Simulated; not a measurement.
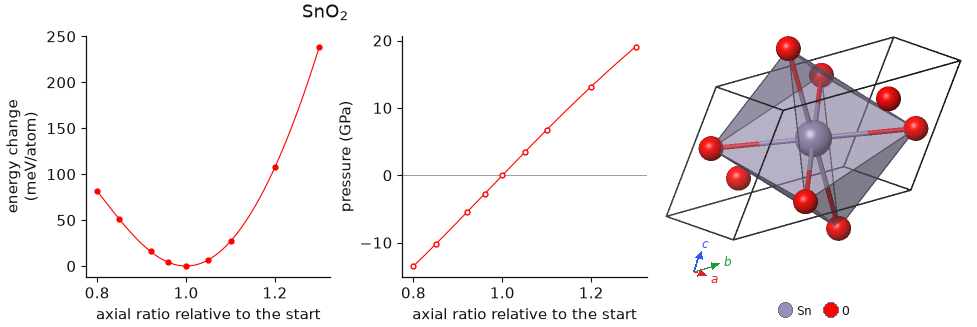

Calculation: deformation of a crystal at fixed volume, lengths along the axis scaled against those across it, fractional coordinates fixed, by plane-wave density functional theory with PAW datasets, free energies less that of the undisturbed cell, pressure positive in compression; scalar-relativistic. Level: LDA, no spin polarisation.

```tsv
setting	value
wave cutoff	420 eV
k mesh	12×12×12
occupations	Gaussian
smearing width	0.05 eV
k shift	(0, 0, 0) (mesh steps)
start	relaxed
path	axial
axis direction	(0, 0, 1) (Cartesian unit vector)
```

Starting cell:
```
CELL_PARAMETERS angstrom
1.60392 0.92602 4.08138
-1.60392 0.92602 4.08138
0.00000 -1.85204 4.08138
ATOMIC_POSITIONS crystal
Sn 0.50000 0.50000 0.50000
O 0.24519 0.24519 0.24519
O 0.75481 0.75481 0.75481
```

Caption: Energy change and pressure against relative axial ratio for SnO₂, space group R-3m (No. 166). The cell is drawn beside the plot.

The energy change is 82 meV/atom at relative axial ratio 0.80 and 239 meV/atom at 1.30; the lowest computed point is at relative axial ratio 1.00 (0 meV/atom), and no other minimum shows. The pressure rises from −13.5 GPa at relative axial ratio 0.80 to 19.1 GPa at 1.30, and changes sign near 1.00.

Limits of the calculation: the atomic fractions, and in a volume scan the shape, are frozen while scaling, which makes layered, chain and framework solids too stiff.

Run times: 8 of the runs behind this (LDA single point; inputs of 3 atoms) took 5 to 7.6 s of wall time each (median 5.5 s), on one thread of Arm Neoverse V2. Launch command: `dft run input.yaml --threads 1 --pin off --max-ram 2560MiB --backend cpu --events-out ev --progress --plain --runs-dir out`. The hosts were shared, and the program was a development build.
